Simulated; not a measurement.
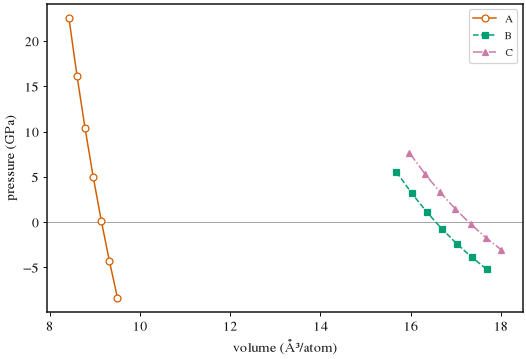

The figure shows the pressure against volume, with one curve for each compound, for BN, SrO and ZnO (all in space group P6_3/mmc (No. 194)). The labels are replaced by letters.

Calculation: all-electron LAPW DFT, no spin polarisation; energies at scaled volumes of the given cell, shape and fractions fixed, counted from the fit's minimum, third-order Birch-Murnaghan fit. Level: PBE.

occupations Fermi–Dirac; smearing width 0.05 eV; potentials all electron LAPW, scalar relativistic.

Which letter stands for which compound?

A: BN; B: ZnO; C: SrO.

Caveats: the atomic fractions, and in a volume scan the shape, are frozen while scaling, which makes layered, chain and framework solids too stiff.

Timing: 3 timed runs behind this (PBE equation of state; inputs of 4 atoms) took 90 s to 3.2 min of wall time each, on 2 threads of Arm Neoverse N1 or Arm Neoverse V1. The hosts were shared, so the times are rough. The program was a development build.
